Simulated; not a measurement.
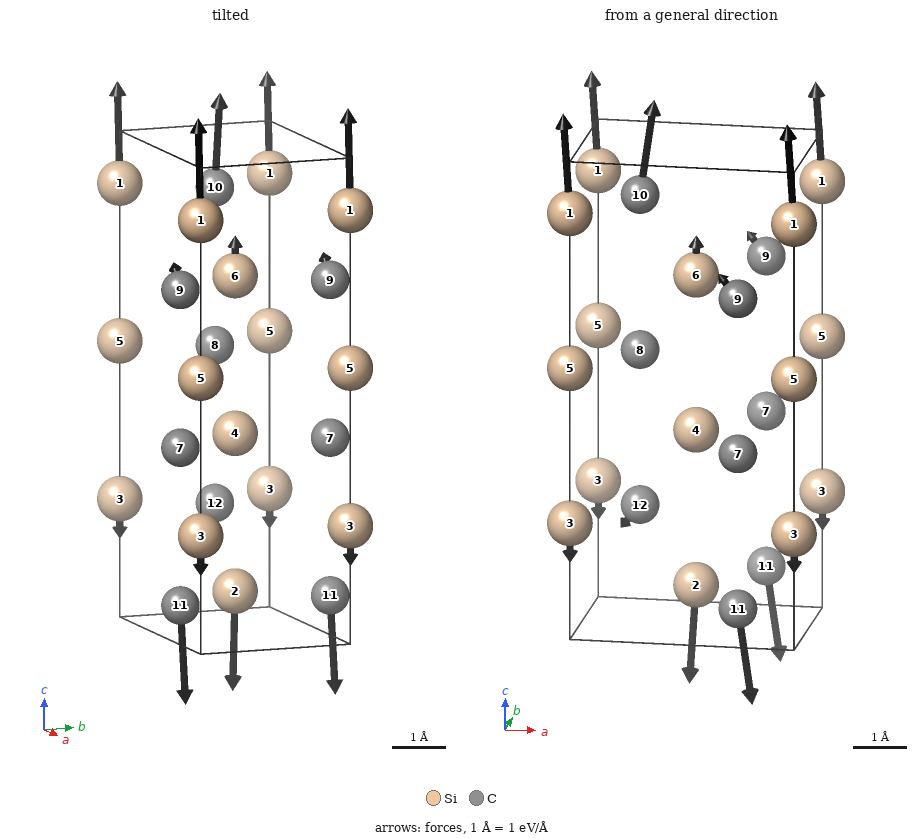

Crystal structure, spheres-only style, seen slightly off an axis and from a general direction. The simulation cell is drawn as a box. The arrows are the computed forces on the atoms.

System: SiC. Results below were computed with DFT r2SCAN, scalar-relativistic, plane waves, PAW; the settings were plane waves to 500 eV, a 6×9×3 mesh of k-points, Gaussian smearing of 0.05 eV, no spin polarisation.

### Is this an equilibrium geometry?

No. The atoms still feel forces of up to about 1.6 eV/Å, far above a usual threshold of 0.01 to 0.03 eV/Å.

### Where is the maximum force, and how large is it?

Si1, Si2, C10 and C11, about 1.6 eV/Å.

It goes back to a structure as deposited in the Crystallography Open Database. The cell was then strained or its atoms displaced on purpose. It went into a calculation with the program.

Cost: the r2SCAN single point behind this (12 atoms in its input) took 12 s (wall time) on 2 threads of virtual AMD Turin (Zen 5), with a peak memory of 0.64 GiB. The host was shared, so the time is rough. The program was a development build.
